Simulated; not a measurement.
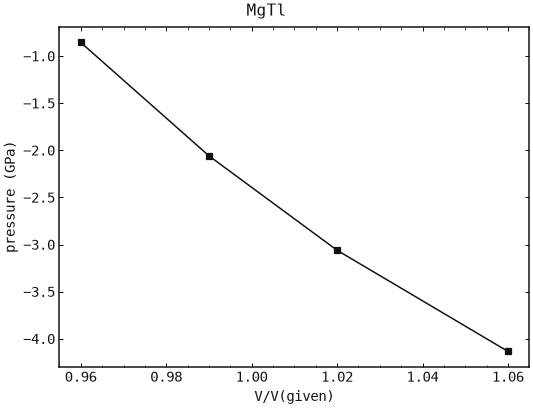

Figure. Pressure against V/V(given) for MgTl, space group Pm-3m (No. 221).

V(given) is 24.02 Å³/atom.

The pressure falls from −0.856 GPa at V/V(given) 0.96 to −4.134 GPa at 1.06.

Method: periodic Kohn-Sham DFT of a crystal at fixed atoms, scaled to the stated factor times the given cell; pressure positive in compression. Level: LDA, no spin-orbit coupling.

- method: all-electron PAW
- relativity: scalar
- k mesh: 9×9×9
- occupations: Fermi–Dirac
- smearing width: 0.05 eV
- nucleus: Gaussian

Starting cell:
```yaml
crystal:
  lattice:
    - [3.63500, 0.00000, 0.00000]
    - [0.00000, 3.63500, 0.00000]
    - [0.00000, 0.00000, 3.63500]
  atoms:
    - { symbol: Mg, position: [0.00000, 0.00000, 0.00000] }
    - { symbol: Tl, position: [0.50000, 0.50000, 0.50000] }
```

Limits of the calculation: no spin-orbit coupling on heavy atoms; the volumes run don't bracket the minimum of the energy, so any equilibrium value is extrapolated.

One of the inputs:
```
crystal:
  lattice:
    - [3.6590735492, 0.0, 0.0]
    - [0.0, 3.6590735492, 0.0]
    - [0.0, 0.0, 3.6590735492]
  atoms:
    - { symbol: Mg, position: [0.0, 0.0, 0.0] }
    - { symbol: Tl, position: [0.5, 0.5, 0.5] }
kpoints:
  mp_grid: { grid: [9, 9, 9] }
scf:
  occupations: { method: fermi_dirac, width: 0.05 }
hamiltonian:
  xc: lda
  pseudopotentials: { kind: all_electron, datasets: crystal }
output:
  forces: true
  stress: true
  eigenvalues: true
  efg: { contact_densities: true }
```

Run as:
```bash
dft run input.yaml --threads 1 --pin off --max-ram 3072MiB --backend cpu --events-out ev --progress --plain --runs-dir out
```

Timing: 4 timed runs behind this (inputs of 2 atoms) took 3.9 to 4.1 s of wall time each, on one thread of Intel Xeon Platinum 8488C (Sapphire Rapids). The hosts were shared with other jobs. The program was a development build.
